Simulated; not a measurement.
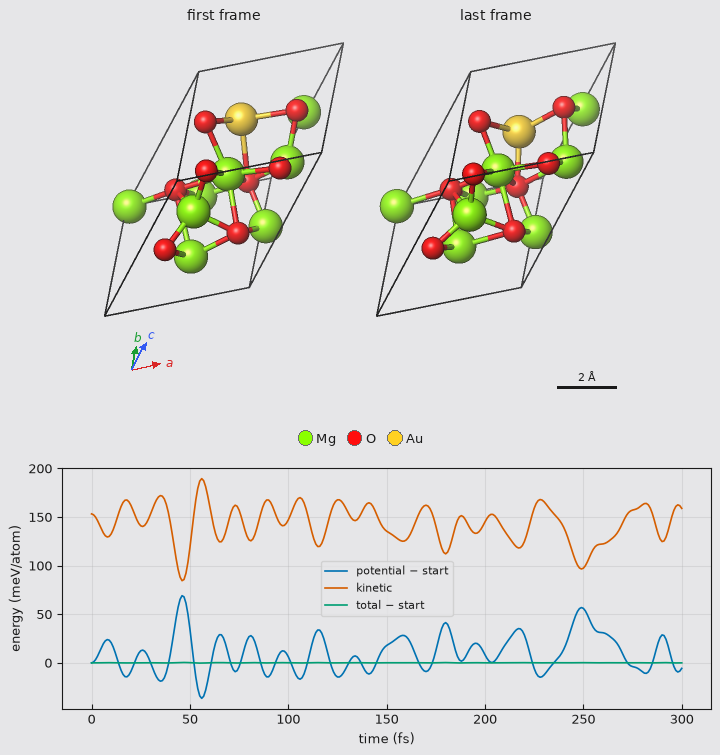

First-principles dynamics of MgO with an interstitial Au (17 atoms in the cell), 300 fs long. It starts from the last geometry of an earlier run, with fresh velocities. A ball-and-stick model of the reduced simulation cell, seen from a free direction. Bonds to atoms that aren't drawn are left out. Lengths and directions refer to the drawn axes.

These are results of DFT PBE, scalar-relativistic, plane waves, PAW, not measurements. Settings: plane-wave cutoff 420 eV; k-point mesh 2 × 2 × 2; Fermi-Dirac smearing 0.05 eV; spin collinear; low-accuracy preset; constant energy (NVE); velocities drawn for 1260 K; time step 1 fs.

> Check the integration.

The total energy stays between −0.22 and 0.42 meV per atom of its start. A straight-line fit has a slope that amounts to +0.021 meV per atom over 300 fs (under 0.1 % of the mean kinetic energy), its mean offset in the second half is under 0.1 %, and the ripple about the line is 0.6 % of the kinetic energy's fluctuation. With a drift under 2 % and a ripple under 7 %, the integration is accurate. Over the second half the temperature averages 1138 K (spread ±141 K). The potential energy in the second half lies on average 14.9 meV per atom above the first frame.

Limits of the set-up: the k-point mesh is coarse for a cell with partly filled bands; the program's low-accuracy preset was used; the periodic images lie only 5.4 Å apart, so the values are limited by the cell's size.

PAW datasets: the set soft_1.

Timing: the PBE dynamics run behind this (17 atoms in its input) needed 17 min (wall time) on 2 threads of Intel Xeon at 2.6 GHz (Ice Lake), with a peak memory of 0.53 GiB. Launch command: `dft run input.yaml --threads 2 --pin off --max-ram 5120MiB --backend cpu --events-out ev --progress --plain --runs-dir out`. The host was shared, and the program was a development build.
